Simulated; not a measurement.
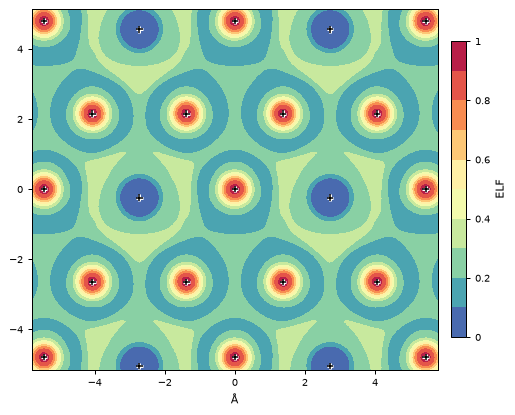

The ELF on a plane through atoms (crosses mark nuclei in the plane).

These are results of DFT PBEsol, scalar-relativistic, plane waves, PAW, not measurements.

Candidates:
A. YF₃, a = 6.27 Å, b = 6.88 Å, c = 4.52 Å, α = 90.00°, β = 90.00°, γ = 90.00°. Space group Pnma; changed on purpose from its base cell (volume × 1.03, shape and atoms relaxed).
B. Cu₃Sn, a = 4.24 Å, b = 5.44 Å, c = 4.80 Å, α = 90.00°, β = 90.00°, γ = 90.00°. Space group Pmmn; computed without spin polarisation.
C. Ti, a = 4.40 Å, b = 4.40 Å, c = 2.80 Å, α = 90.00°, β = 90.00°, γ = 120.00°. Space group P6/mmm; a structure from a database of computed crystals, not necessarily the ambient phase; changed on purpose from its base cell (strain -0.025 along x and y, +0.000 along z, atoms carried along); computed pressure about 6 GPa in this cell; computed without spin polarisation.

Which system is this?

Answer. Candidate B: Cu₃Sn on the (100) plane of the conventional cell, which holds Cu and Sn. Cu–Cu (2.56 Å): the ELF is about 0.25 at the midpoint; no shared electron pair shows on this line. Cu–Cu (2.68 Å): the ELF is about 0.25 at the midpoint (no localised pair shows between them).

Wall time of the runs: PBEsol single point (3 atoms), 12 s on 2 threads of AMD EPYC (Zen 3); PBEsol cell relaxation (8 atoms), 49 s on 4 threads of AMD EPYC 9B45 (Zen 5); PBEsol fixed-volume relaxation (16 atoms), 2.7 min on 4 threads of AMD EPYC (Zen 3). Each time covers all that its run computed. The hosts were shared with other jobs. The program was a development build.
